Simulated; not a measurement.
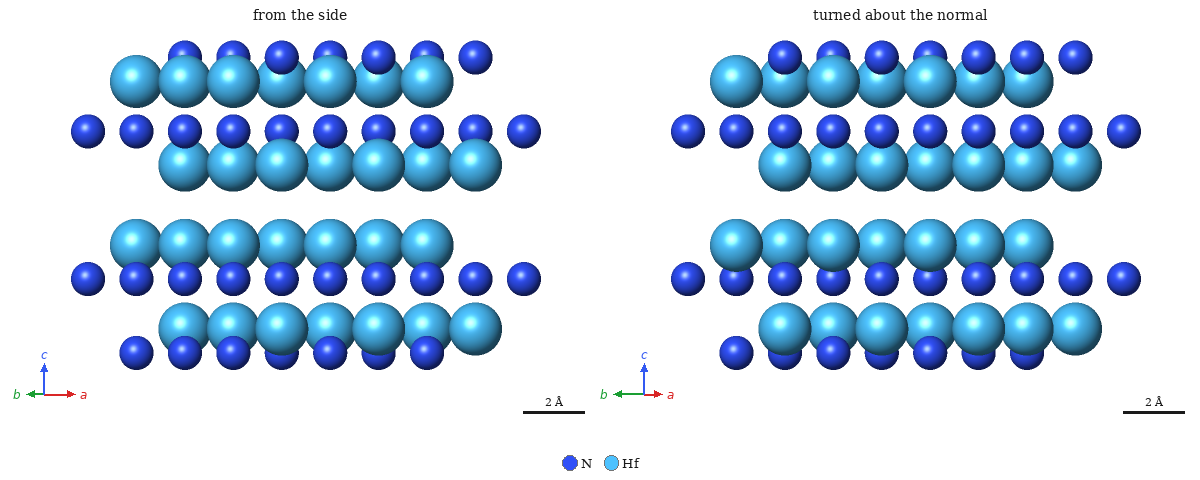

A spheres-only picture of a periodic slab, seen from the side and turned about the normal. The surface normal points up in side views; the vacuum is left out. 3×3 cells are drawn in the plane, with atoms at the edges repeated.

The cell holds 4 Hf, 4 N. The slab was cut from bulk Hf3N2 (R-3m).

### Which atoms form the outer planes?

The top face ends in N, the bottom face in N. The two faces are alike.

### Give the thickness from the bottom atom to the top atom.

About 10 Å from the lowest to the highest atom.

### Count the planes and say what each contains, starting at the top.

Eight planes: N / Hf / N / Hf / Hf / N / Hf / N.

### Name the surface by its Miller indices.

(0 0 1).

Provenance: a structure listed in the Materials Project, from which, or from its relaxed cell, a slab was cut. The atoms were relaxed in a fixed cell with DFT PBEsol, scalar-relativistic, plane waves, PAW.

Run time: the PBEsol relaxation behind this (8 atoms in its input) took 6.4 min on one thread of Intel Xeon at 2.7 GHz, with a peak memory of 0.62 GiB. The host was shared, and the program was a development build.
